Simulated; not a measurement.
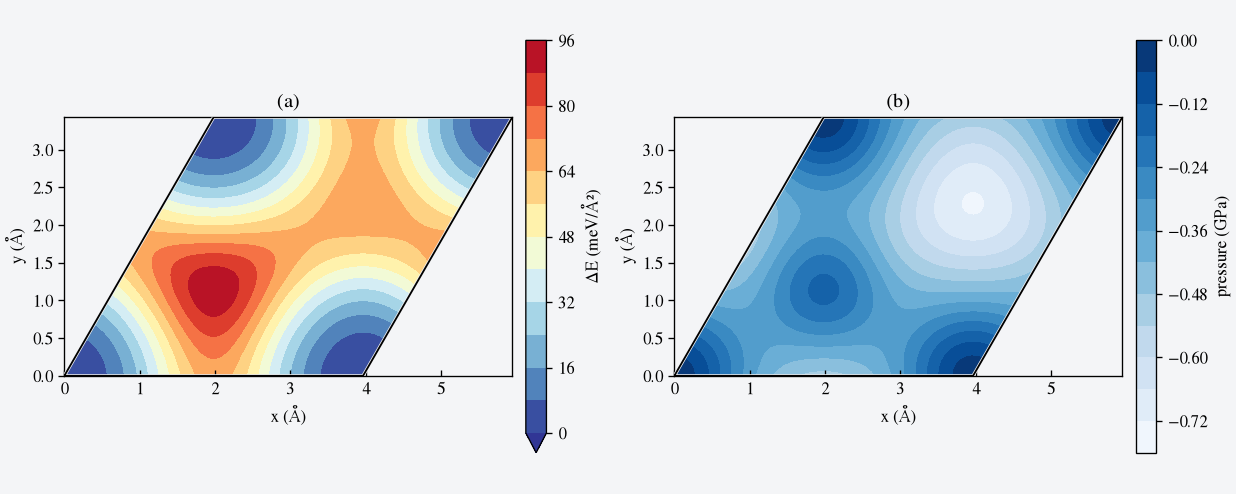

InGaP2 (R3m, No. 160; 12 atoms in the cell). 
- Gamma surface: rigid slide across a plane, one fault a cell; the plane is (0 0 −1) of the conventional cell, and the faces at the cut hold In and P.
- Places are given modulo a cell vector. The map is drawn in real space over the plane of the slide.
- Nothing is relaxed (rigid halves, spacing across the cut fixed).
- The grid has 6 × 6 points; 10 points were computed and 26 follow by symmetry.
- All energies are given in meV/Å² relative to the lowest grid point.
- Method: DFT LDA, scalar-relativistic, plane waves, PAW. Settings: cutoff 420 eV, k-mesh 8×8×2 in the order of the run's cell vectors, gaussian smearing 0.05 eV, no spin polarisation.

Panel (a) is the energy and panel (b) the computed pressure on the same grid.

Drawn: filled contours, the outline of one cell of the plane. Between grid points the surface is interpolated.

Q: How does the pressure vary over the map, and what is it at the lowest grid point?

A: It runs from −0.73 GPa at (4/6, 4/6) of the cell vectors to −0.02 GPa at (0/6, 0/6) of the cell vectors. At the lowest grid point, (0/6, 0/6) of the cell vectors, it is −0.02 GPa.

| slide along a2 ↓, slide along a1 → | 0/6 | 1/6 | 2/6 | 3/6 | 4/6 | 5/6 |
| --- | --- | --- | --- | --- | --- | --- |
| 5/6 | −0.20 | −0.20 | −0.44 | −0.62 | −0.62 | −0.44 |
| 4/6 | −0.43 | −0.33 | −0.43 | −0.62 | −0.73 | −0.62 |
| 3/6 | −0.50 | −0.31 | −0.31 | −0.50 | −0.62 | −0.62 |
| 2/6 | −0.43 | −0.31 | −0.16 | −0.31 | −0.43 | −0.44 |
| 1/6 | −0.20 | −0.33 | −0.31 | −0.31 | −0.33 | −0.20 |
| 0/6 | −0.02 | −0.20 | −0.43 | −0.50 | −0.43 | −0.20 |

PAW datasets: the set soft_1.

Run time: the run behind this (12 atoms in its input) took 17 min (wall time) on 2 threads of Arm Neoverse N1. The command was `dft run input.yaml --threads 2 --pin off --max-ram 4096MiB --backend cpu --events-out ev --progress --plain --runs-dir out`. The host was shared with other jobs. The program was a development build.
